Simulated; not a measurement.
Start from this file.

```
W S
1.0
     3.18352    0.00000    0.00000
    -1.59176    2.75701    0.00000
     0.00000    0.00000   17.37434
W S
1 2
Cartesian
  0.0000 1.8380 8.6872
  1.5918 0.9190 7.0887
  1.5918 0.9190 10.2856
```

**What crystal do these data define?**

Its composition is WS2. One cell contains 1 W, 2 S, 3 atoms in all. The polyhedra are WS6 trigonal prisms; they share edges. The neighbours of W are six S in a trigonal prismatic arrangement at 2.44 Å. Each S is bonded to three W in a trigonal pyramidal arrangement at 2.44 Å. Some metal-metal contacts may not be counted. The contacts within bonding distance build WS2 layers parallel to (001).

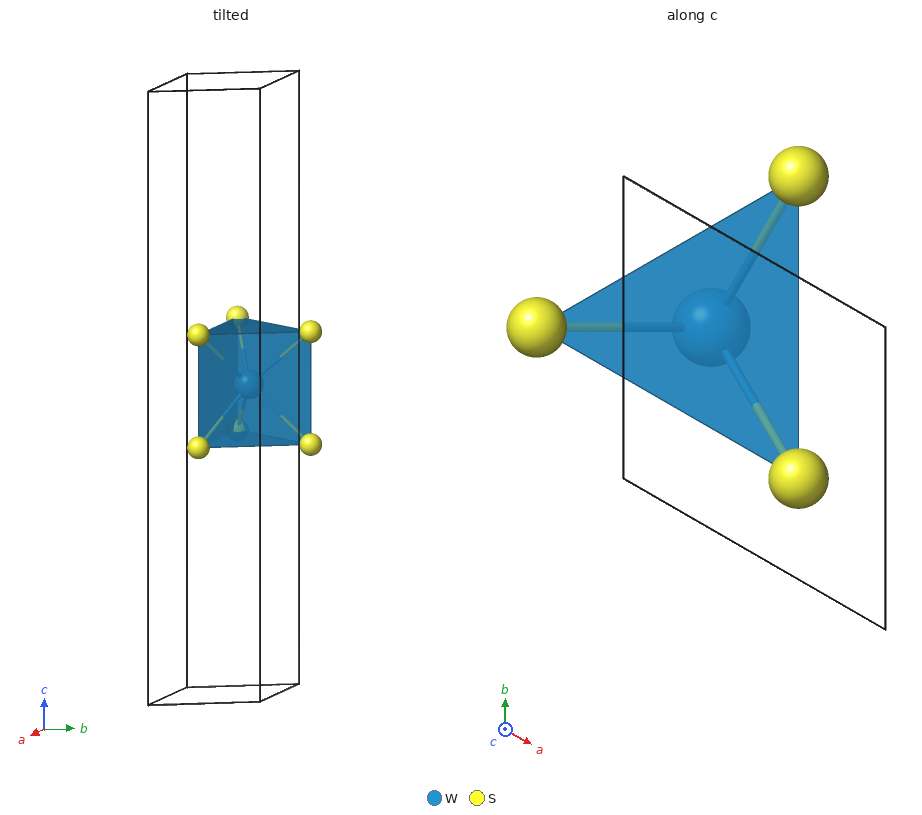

The image is a polyhedral drawing of a crystal, viewed slightly off an axis and along the c axis. The edges of the simulation cell are marked. Some atoms of the next cells are drawn as well.

The model was built from a structure listed in the Materials Project. The cell was then strained or its atoms displaced on purpose. It went into a calculation with the program.

Run time: the PBE+D3(BJ) single point behind this (3 atoms in its input) took 4.2 s (wall time) on one thread (processor not recorded). The program was a development build.
